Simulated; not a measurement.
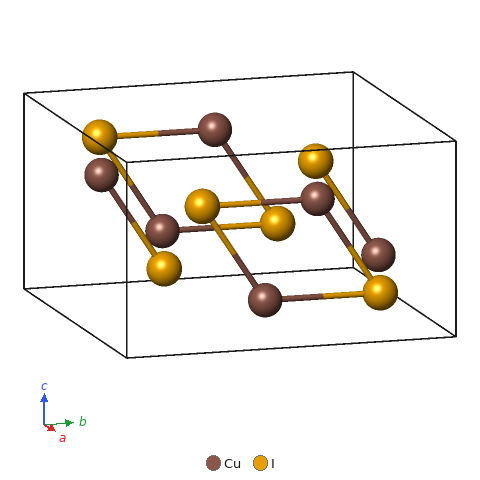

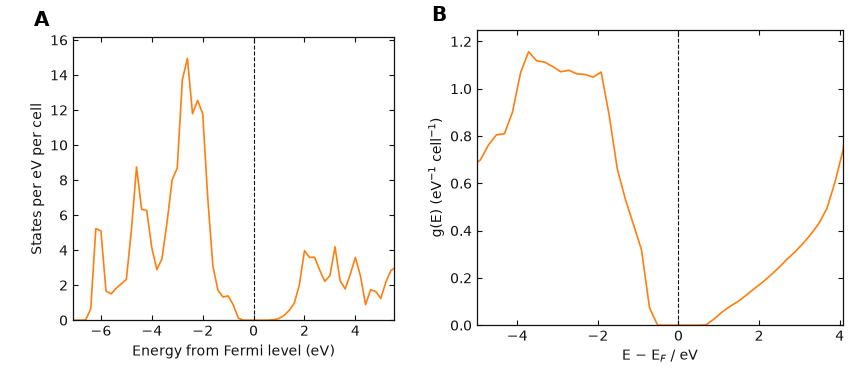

The first picture shows a structure, the second two computed total densities of states of different materials (energies from the Fermi level, put mid-gap where there is a gap). The structure was calculated with DFT, PBE, all-electron LAPW, scalar-relativistic, no spin polarisation.

**Which plot belongs to the structure shown?**

A. The structure is CuI, space group Cmcm (No. 63), 4 atoms in the cell, and the calculation gives a gap of 1.0 eV. The other plot: B is SiC, space group F-43m (No. 216), 2 atoms in the cell (PBE, gap 1.4 eV).

Timing: of two timed runs behind this (inputs of 2 to 4 atoms), the shorter needed 27 s of wall time and the longer 2.3 min, on one thread (processor not recorded). The program was a development build.
